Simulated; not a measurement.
Crystal: KMgBi, the input geometry of an electronic-structure calculation (not necessarily at equilibrium).

```cif
data_structure
_symmetry_space_group_name_H-M 'P 1'
_symmetry_Int_Tables_number 1
_cell_length_a 4.9130
_cell_length_b 4.9130
_cell_length_c 8.3872
_cell_angle_alpha 90.000
_cell_angle_beta 90.000
_cell_angle_gamma 90.000
_cell_volume 202.44
loop_
_atom_site_label
_atom_site_type_symbol
_atom_site_fract_x
_atom_site_fract_y
_atom_site_fract_z
_atom_site_occupancy
K1 K 0.50000 0.00000 0.34808 1
K2 K 0.00000 0.50000 0.65192 1
Mg1 Mg 0.50000 0.50000 0.00000 1
Mg2 Mg 0.00000 0.00000 0.00000 1
Bi1 Bi 0.50000 0.00000 0.79414 1
Bi2 Bi 0.00000 0.50000 0.20586 1
```

> What does its first Brillouin zone look like, and which path through it is standard?

It has a primitive tetragonal lattice (tP; extended symbol tP1). The zone is a parallelepiped in its combinatorial type: 6 faces (6 with 4 edges), 12 edges, 8 vertices. Path: Γ–X–M–Γ–Z–R–A–Z | X–R | M–A.

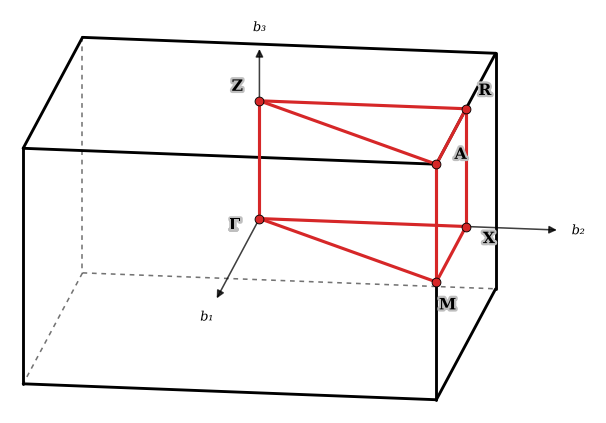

Labels and path follow the convention of Hinuma et al. (2017), as computed by seekpath; the arrows show the directions of the reciprocal primitive vectors b₁, b₂, b₃, in which coordinates are given; lengths include the factor 2π.

```tsv
point	k₁	k₂	k₃	length of k (1/Å)
Γ	0	0	0	0.000
Z	0	0	1/2	0.375
M	1/2	1/2	0	0.904
A	1/2	1/2	1/2	0.979
R	0	1/2	1/2	0.741
X	0	1/2	0	0.639
```

Run time: the PBE single point behind this (18 atoms in its input) took 12 s of wall time on 4 threads (processor not recorded). Command: `dft run input.yaml --threads 4 --pin off --max-ram 5120MiB --backend cpu --events-out ev --progress --plain --runs-dir out`. The program was a development build.
